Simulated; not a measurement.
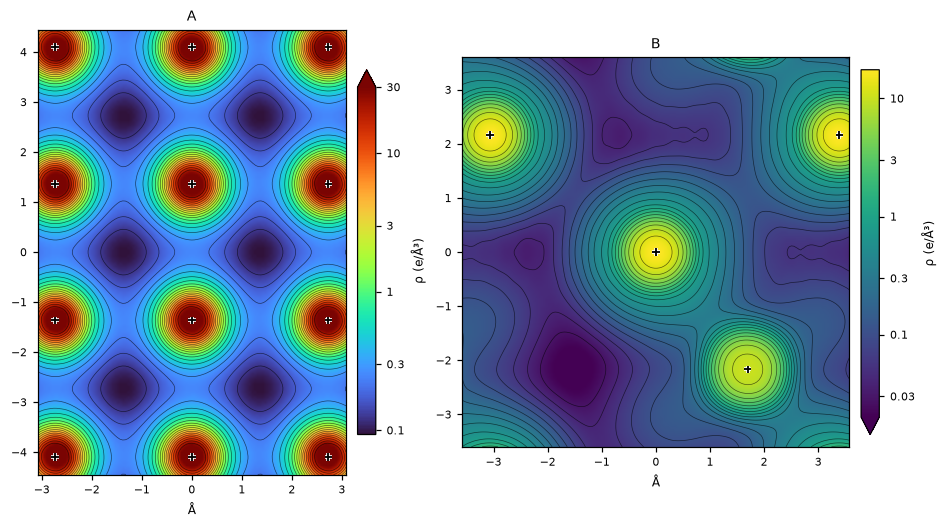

The valence electron density of 2 systems, each on a plane through atoms (crosses mark nuclei in the plane).

All numbers below come from Kohn-Sham DFT of a periodic cell, r2SCAN, built-in PAW.

System 1: TiTe$_{2}$, the (110) plane of the conventional cell. Space group P-3m1; computed pressure about 2 GPa in this cell.

```
Te Ti
1.0
     3.75165    0.00000    0.00000
    -1.87583    3.24902    0.00000
     0.00000    0.00000    6.45439
Te Ti
2 1
Direct
  0.33333 0.66667 0.73720
  0.66667 0.33333 0.26280
  0.00000 0.00000 0.00000
```

System 2: Ga, the (001) plane of the conventional cell. Space group I4/mmm; a cell that goes back to a database of computed crystals (as listed there, or changed since), not necessarily the ambient phase; computed pressure about 3 GPa in this cell.

```xyz
2
Lattice="2.7314 0.0000 0.0000 0.0000 2.7314 0.0000 0.0000 0.0000 4.5600" Properties=species:S:1:pos:R:3 pbc="T T T"
Ga    0.0000    0.0000    0.0000
Ga    1.3657    1.3657    2.2800
```

Which map belongs to which system?

Panel A is system 2, Ga: the plane holds Ga. Ga–Ga (2.73 Å): ρ at the midpoint is about 0.25 e/Å³. Panel B is system 1, TiTe$_{2}$: the plane holds Te and Ti. Ti–Te (2.75 Å): ρ is about 0.38 e/Å³ halfway.

Of two timed runs behind this (r2SCAN single point), the shorter took 3.9 s of wall time and the longer 5 s, on 2 threads of Arm Neoverse V1 or Intel Xeon Platinum 8375C (Ice Lake). Launch command: `dft run input.yaml --threads 2 --pin off --max-ram 5632MiB --backend cpu --events-out ev --progress --plain --runs-dir out`. The hosts were shared, and the program was a development build.
